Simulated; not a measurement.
# Calculations on NbH

## 1. Relaxation

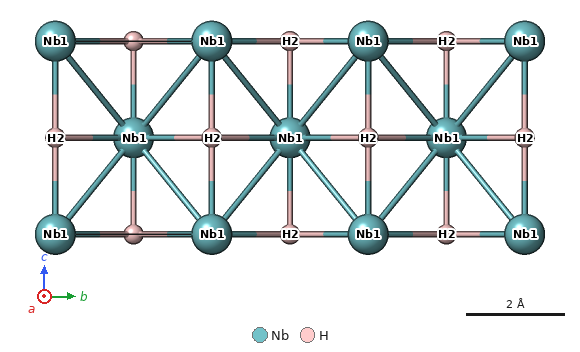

Starting structure of crystalline NbH (set up in I4/mmm). The picture is a ball-and-stick view of the conventional cell (2 times the calculation's cell), repeated 1 × 3 × 1 with one cell outlined, seen along the a axis. Lengths and directions refer to the drawn axes.

Computed with DFT PBEsol, scalar-relativistic, plane waves, PAW.

Input
```yaml
crystal:
  lattice:
    - [-1.606964, 1.606964, 1.984301]
    - [1.606964, -1.606964, 1.984301]
    - [1.606964, 1.606964, -1.984301]
  atoms:
    - { symbol: Nb, position: [0.0, 0.0, 0.0] }
    - { symbol: H, position: [0.5, 0.5, 0.0] }
basis:
  ecutwfc: 420
kpoints:
  mp_grid: { grid: [18, 18, 18] }
hamiltonian:
  xc: pbesol
scf:
  occupations: { method: gaussian, width: 0.1 }
output:
  forces: true
  stress: true
  eigenvalues: true
relax:
  adjacent_minimum: "off"
  f_tol: 0.005
  max_steps: 80
  cell: { stress_tol: 0.05 }
```

Question: Predict the outcome.

Answer: After 4 accepted moves (6 points after the start) the energy has fallen by 19.4 meV per cell of the calculation. All forces vanish by symmetry, so only the cell relaxes. The pressure goes from −7.49 to −0.01 GPa. The line search rejected the trial step at point 1 of the run, counted from 0. At 1 point the geometry stayed and the basis and grid were re-selected for the new cell (energy shift of 0.5 meV per cell of the calculation at most each time). No atom moves by more than 0.005 Å relative to the cell. The drawn cell changes as follows: a = b 3.214 → 3.178 Å (−1.1 %), c 3.969 → 3.903 Å (−1.7 %); the volume changes by −3.9 %. Among the contacts that change: Nb1–Nb1 3.017 → 2.976 Å, Nb1–Nb1 (another image) 3.214 → 3.178 Å, Nb1–H2 1.984 → 1.951 Å, Nb1–H2 (another image) 2.273 → 2.247 Å. The space group stays I4/mmm (No. 139).

History of the run:

```tsv
step	E − E(0), meV/atom	pressure, GPa	volume, Å³/atom	note
0	0.00	-7.49	10.248	
1	41.19	21.22	9.005	rejected
2	-9.63	-1.03	9.896	
3	-9.85	0.01	9.845	
4	-9.95	0.00	9.851	
5	-9.95	0.00	9.852	
6	-9.70	-0.01	9.852	same geometry, new basis
```

The end point in the same view:

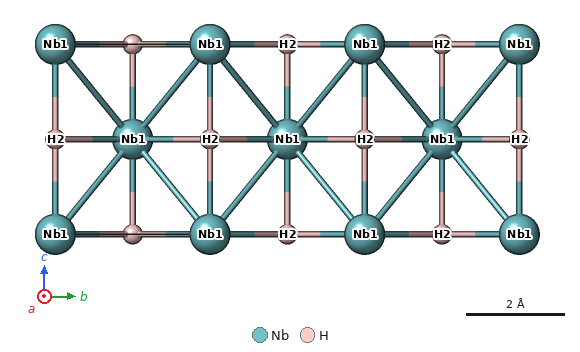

## 2. Relaxation

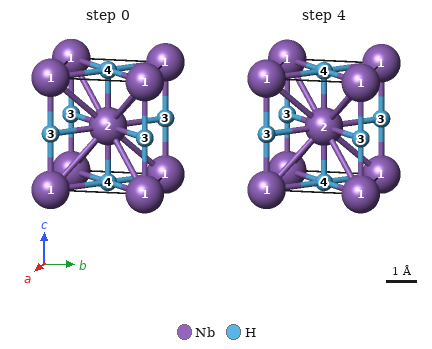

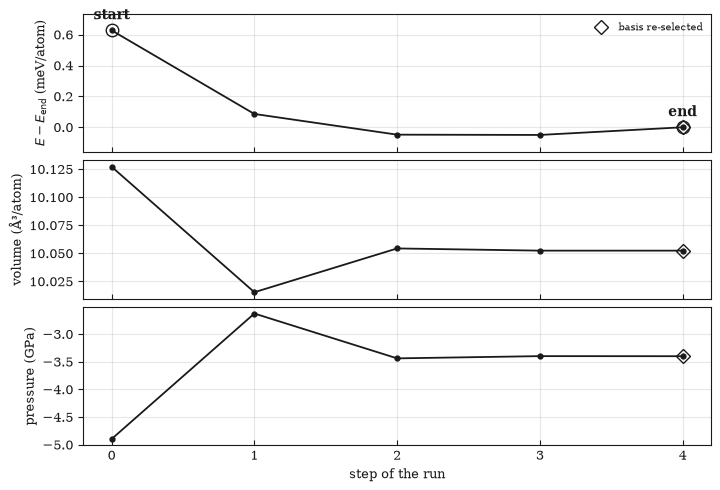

First and last geometry of a relaxation of crystalline NbH (set up in I4/mmm), with the history of the run. The picture is a ball-and-stick view of the cell of the calculation, seen slightly off an axis.

Case: biaxial strain in the a-b plane of +2.0 %; c and atoms relaxed.

These are results of DFT PBEsol, scalar-relativistic, plane waves, PAW, not measurements.

Input file:
```yaml
crystal:
  lattice:
    - [3.241207883, 0.0, 0.0]
    - [0.0, 3.241207883, 0.0]
    - [0.0, 0.0, 3.8560017869]
  atoms:
    - { symbol: Nb, position: [0.0, 0.0, 0.0] }
    - { symbol: Nb, position: [0.5, 0.5, 0.5] }
    - { symbol: H, position: [0.0, 0.0, 0.5] }
    - { symbol: H, position: [0.5, 0.5, 0.0] }
basis:
  ecutwfc: 420
kpoints:
  mp_grid: { grid: [14, 14, 12] }
hamiltonian:
  xc: pbesol
scf:
  occupations: { method: gaussian, width: 0.1 }
output:
  forces: true
  stress: true
  eigenvalues: true
relax:
  adjacent_minimum: "off"
  f_tol: 0.008
  max_steps: 40
  cell: { stress_tol: 0.05, fix: [a, b, gamma] }
```

Q: Read the history and describe the run.

A: It converged. No atom moves by more than 0.005 Å relative to the cell. The drawn cell changes as follows: a = b unchanged at 3.241 Å, c 3.856 → 3.828 Å (−0.7 %); the volume changes by −0.7 %. Near-neighbour distances that change, for instance: Nb1–H3 1.928 → 1.914 Å, Nb1–Nb2 2.995 → 2.986 Å. The space group stays I4/mmm (No. 139). Over 3 accepted moves (4 points after the start) the energy falls by 0.6 meV per atom. All forces vanish by symmetry, so only the cell relaxes. Pressure: −4.90 GPa at the start and −3.40 GPa at the end. At 1 point the geometry stayed and the basis and grid were re-selected for the new cell (energy shift of less than 0.05 meV per atom at most each time).

```csv
step,"E − E(0), meV/atom","pressure, GPa","volume, Å³/atom",note
0,0.00,-4.90,10.127,
1,-0.54,-2.63,10.015,
2,-0.68,-3.44,10.054,
3,-0.68,-3.40,10.052,
4,-0.63,-3.40,10.052,"same geometry, new basis"
```

## 3. Series

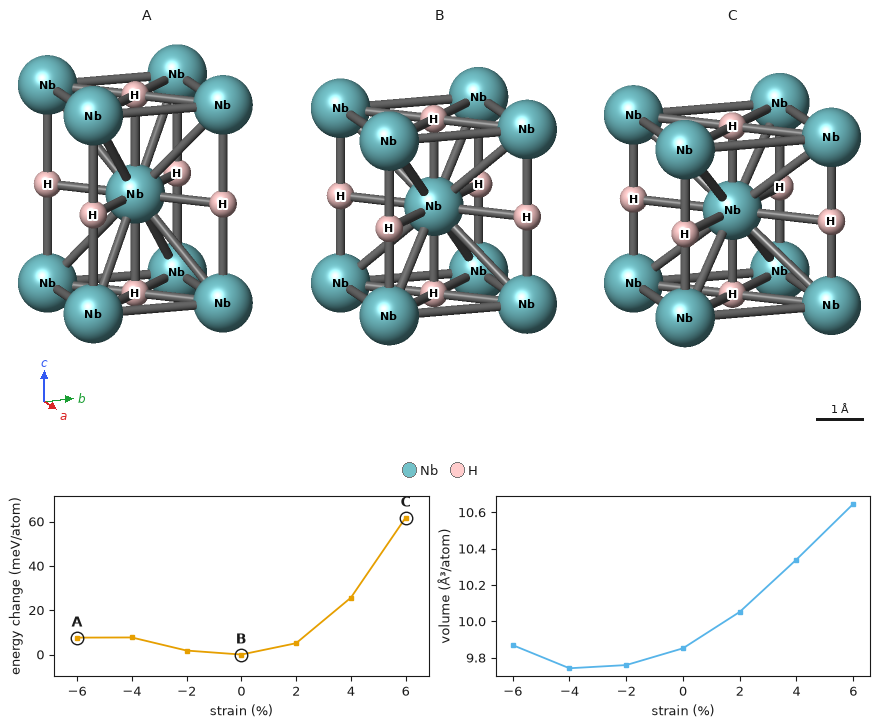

Members of a series of calculations on a crystal of NbH (set up in I4/mmm), marked on the first curve. Style: ball-and-stick. Shown: the cell of the calculation, slightly off an axis.

Level of theory: DFT PBEsol, scalar-relativistic, plane waves, PAW. Settings: plane-wave cutoff 420 eV; k-point mesh 14 × 14 × 12; occupations gaussian; smearing width 0.1 eV; no spin polarisation.

Question: Which kind of strain is it, and how does the structure respond?

Answer: Biaxial strain in the a–b plane, c and atoms relaxed. A (strain −6.0 %): energy change 7.6 meV/atom, volume 9.87 Å³ per atom. B (strain 0.0 %): energy change 0.0 meV/atom, volume 9.85 Å³ per atom. C (strain 6.0 %): energy change 61.8 meV/atom, volume 10.65 Å³ per atom. The rest compares A with C. The drawn cell changes as follows: a = b 2.987 → 3.368 Å (+12.8 %), c 4.425 → 3.753 Å (−15.2 %); the volume changes by +7.9 %. Some distances before and after: Nb–Nb 2.987 → 3.368 Å, H–Nb 2.212 → 1.877 Å, H–Nb 2.112 → 2.382 Å.

Wall-clock times, where recorded: PBEsol single point (4 atoms), 7.3 s; PBEsol cell relaxation (7 runs, 2 to 4 atoms), 34 to 59 s each. They ran on one thread (processor not recorded). The times give a sense of scale, and aren't a controlled comparison. The program was a development build.
